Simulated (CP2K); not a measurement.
Run report: TlBr, single-point calculation

- system: TlBr (Pm-3m, 2 atoms in the cell)
- method: with the settings of its input (CP2K 2026.2)

The structure derives from an entry of the Crystallography Open Database. The run did not end well. The geometry comes from this level: r2scan-rvv10.

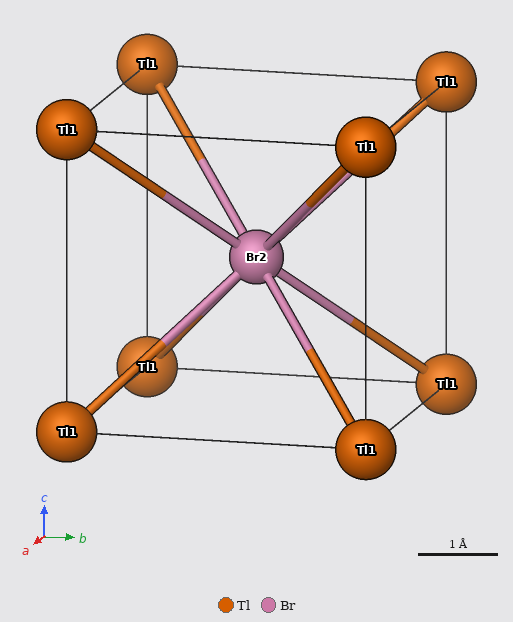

**Figure 1.** The input geometry (ball-and-stick view of the cell of the calculation, seen slightly off an axis; atoms are numbered from 1 in the order of the input).

### Outcome

- outcome: not converged
- space group (tolerance 0.01 Å): Pm-3m (221)
- hardware: 2 threads of Intel Xeon @ 2.50GHz (Skylake/Cascade Lake), 32 GiB of memory available, shared host
- wall time: 1.9 s (CPU time 2.5 s)
- peak memory: 0.23 GiB

Some settings of this run were drawn to be unusual or wrong. The run did not converge. Its last values aren't those of a finished run.

### Input file
```
&GLOBAL
 PROJECT run
 RUN_TYPE ENERGY_FORCE
 PRINT_LEVEL LOW
&END GLOBAL
&FORCE_EVAL
 METHOD QS
 STRESS_TENSOR ANALYTICAL
 &DFT
  BASIS_SET_FILE_NAME BASIS_MOLOPT
  POTENTIAL_FILE_NAME GTH_POTENTIALS
  &QS
   EXTRAPOLATION USE_GUESS
  &END QS
  &MGRID
   CUTOFF 350
   REL_CUTOFF 50
  &END MGRID
  &XC
   &XC_FUNCTIONAL PBE
   &END XC_FUNCTIONAL
  &END XC
  &KPOINTS
   SCHEME MONKHORST-PACK 5 5 5
   SYMMETRY F
   FULL_GRID F
  &END KPOINTS
  &SCF
   ADDED_MOS 8
   EPS_SCF 1e-6
   MAX_SCF 2
   &DIAGONALIZATION
   &END DIAGONALIZATION
   &MIXING
    METHOD BROYDEN_MIXING
    ALPHA 0.3
   &END MIXING
   &SMEAR
    METHOD FERMI_DIRAC
    ELECTRONIC_TEMPERATURE [K] 232
   &END SMEAR
   &PRINT
    &ITERATION_INFO
    &END ITERATION_INFO
   &END PRINT
  &END SCF
  &PRINT
   &BAND_STRUCTURE
    FILE_NAME bands.bs
    ADDED_MOS 6
    &KPOINT_SET
     UNITS B_VECTOR
     SPECIAL_POINT 0.00000000 0.00000000 0.00000000
     NPOINTS 0
    &END KPOINT_SET
    &KPOINT_SET
     UNITS B_VECTOR
     SPECIAL_POINT 0.00000000 0.50000000 0.00000000
     NPOINTS 0
    &END KPOINT_SET
    &KPOINT_SET
     UNITS B_VECTOR
     SPECIAL_POINT 0.50000000 0.50000000 0.00000000
     NPOINTS 0
    &END KPOINT_SET
    &KPOINT_SET
     UNITS B_VECTOR
     SPECIAL_POINT 0.50000000 0.50000000 0.50000000
     NPOINTS 0
    &END KPOINT_SET
    &KPOINT_SET
     UNITS B_VECTOR
     SPECIAL_POINT 0.00000000 0.00000000 0.50000000
     NPOINTS 0
    &END KPOINT_SET
   &END BAND_STRUCTURE
  &END PRINT
 &END DFT
 &SUBSYS
  &CELL
   A 3.94619331 0.00000000 0.00000000
   B 0.00000000 3.94619331 0.00000000
   C 0.00000000 0.00000000 3.94619331
  &END CELL
  &COORD
   SCALED
   Tl -0.00000000 0.00000000 0.00000000
   Br 0.50000000 0.50000000 0.50000000
  &END COORD
  &KIND Tl
   BASIS_SET SZV-MOLOPT-SR-GTH
   POTENTIAL GTH-PBE
  &END KIND
  &KIND Br
   BASIS_SET SZV-MOLOPT-SR-GTH
   POTENTIAL GTH-PBE
  &END KIND
 &END SUBSYS
 &PRINT
  &STRESS_TENSOR
  &END STRESS_TENSOR
  &FORCES
  &END FORCES
 &END PRINT
&END FORCE_EVAL
```

Launch command:
```bash
cp2k.psmp -i run.inp
```

### The program's output
```
8m32py

 CP2K| version string:                                       CP2K version 2026.2
 CP2K|            td4 dftd4_v4_2 s_dftd3 mctc-lib tblite sirius libvori libbqb l
 CP2K|            libvdwxc hdf5 trexio greenx
 CP2K| Input file name                                                   run.inp

 GLOBAL| Force Environment number                                              1
 GLOBAL| Cholesky decomposition library                                ScaLAPACK
 GLOBAL| Direct generalized diagonalization requested                          F
 GLOBAL| Matrix multiplication library                                 ScaLAPACK

 GENERATE|  Preliminary Number of Bonds generated:                             0
 GENERATE|  Achieved consistency in connectivity generation.

 *******************************************************************************
 *******************************************************************************
 **                                                                           **
 **     #####                         ##              ##                      **
 **    ##   ##            ##          ##              ##                      **
 **   ##     ##                       ##            ######                    **
 **   ##     ##  ##   ##  ##   #####  ##  ##   ####   ##    #####    #####    **
 **   ##     ##  ##   ##  ##  ##      ## ##   ##      ##   ##   ##  ##   ##   **
 **   ##  ## ##  ##   ##  ##  ##      ####     ###    ##   ######   ######    **
 **    ##  ###   ##   ##  ##  ##      ## ##      ##   ##   ##       ##        **
 **     #######   #####   ##   #####  ##  ##  ####    ##    #####   ##        **
 **           ##                                                    ##        **
 **                                                                           **
 **                                                ... make the atoms dance   **
 **                                                                           **
 **                      J. Chem. Phys. 152, 194103 (2020)                    **
 **                                                                           **
 *******************************************************************************

 *** available. The full set of unoccupied MOs will be used. Use           ***
 *** 'ADDED_MOS -1' to always use all available MOs and to get rid of this ***
 *** warning.                                                              ***

 TOTAL NUMBERS AND MAXIMUM NUMBERS

  Total number of            - Atomic kinds:                                   2
                             - Atoms:                                          2
                             - Shell sets:                                     2
                             - Shells:                                         5
                             - Primitive Cartesian functions:                 10
                             - Cartesian basis functions:                     14
                             - Spherical basis functions:                     13

  Maximum angular momentum of- Orbital basis functions:                        2
                             - Local part of the GTH pseudopotential:          0
                             - Non-local part of the GTH pseudopotential:      4

 SCF PARAMETERS         Density guess:                                    ATOMIC
                        --------------------------------------------------------
                        max_scf:                                               2
                        max_scf_history:                                       0
                        max_diis:                                              4
                        --------------------------------------------------------
                        eps_scf:                                        1.00E-06
                        eps_scf_history:                                0.00E+00
                        eps_diis:                                       1.00E-01
                        eps_eigval:                                     1.00E-05
                        --------------------------------------------------------
                        level_shift [a.u.]:                             0.000000
                        added MOs                                         3    0
                        --------------------------------------------------------
                        Mixing method:                            BROYDEN_MIXING
                                                charge density mixing in g-space
                        --------------------------------------------------------
                        Smear method:                                FERMI_DIRAC
                        Electronic temperature [K]:                        232.0
                        Electronic temperature [a.u.]:                  7.35E-04
                        Accuracy threshold:                             1.00E-10
                        --------------------------------------------------------
                        No outer SCF

 Extrapolation method: initial_guess

 Number of electrons:                                                         20
 Number of occupied orbitals:                                                 10
 Number of molecular orbitals:                                                13

 Number of orbital functions:                                                 13
 Number of independent orbital functions:                                     13

 SCF WAVEFUNCTION OPTIMIZATION

  ------------------------------------------------------------------------------
     1 NoMix/Diag. 0.30E+00    0.2     0.28156256       -63.3225921240 -6.33E+01
     2 Broy./Diag. 0.30E+00    0.3     0.04444754       -63.0785136834  2.44E-01

  Leaving inner SCF loop after reaching     2 steps.

  Electronic density on regular grids:        -19.9999999992        0.0000000008
  Core density on regular grids:               19.9999999974       -0.0000000026
  Total charge density on r-space grids:       -0.0000000018
  Total charge density g-space grids:          -0.0000000018

  Overlap energy of the core charge distribution:               0.00000000000000
  Self energy of the core charge distribution:               -114.32532561163171
  Core Hamiltonian energy:                                     32.33320271134443
  Hartree energy:                                              28.21476656595826
  Exchange-correlation energy:                                 -9.30115734903374
  Electronic entropic energy:                                  -0.00000000000000
  Fermi energy:                                                 0.17757875147482

  Total energy:                                               -63.07851368336276
  Total energy (extrapolated to T->0):                        -63.07851368336276

 *******************************************************************************
 *   ___                                                                       *
 *  /   \                                                                      *
 * [ABORT]                                                                     *
 *  \___/     SCF run NOT converged. To continue the calculation regardless,   *
 *    |             please set the keyword IGNORE_CONVERGENCE_FAILURE.         *
 *  O/|                                                                        *
 * /| |                                                                        *
 *******************************************************************************

 ===== Routine Calling Stack =====

            4 scf_env_do_scf
            3 qs_energies
            2 qs_forces
            1 CP2K
--------------------------------------------------------------------------
MPI_ABORT was invoked on rank 0 in communicator MPI_COMM_WORLD
  Proc: [[13672,0],0]
  Errorcode: 1

NOTE: invoking MPI_ABORT causes Open MPI to kill all MPI processes.
You may or may not see output from other processes, depending on
exactly when Open MPI kills them.
--------------------------------------------------------------------------
```
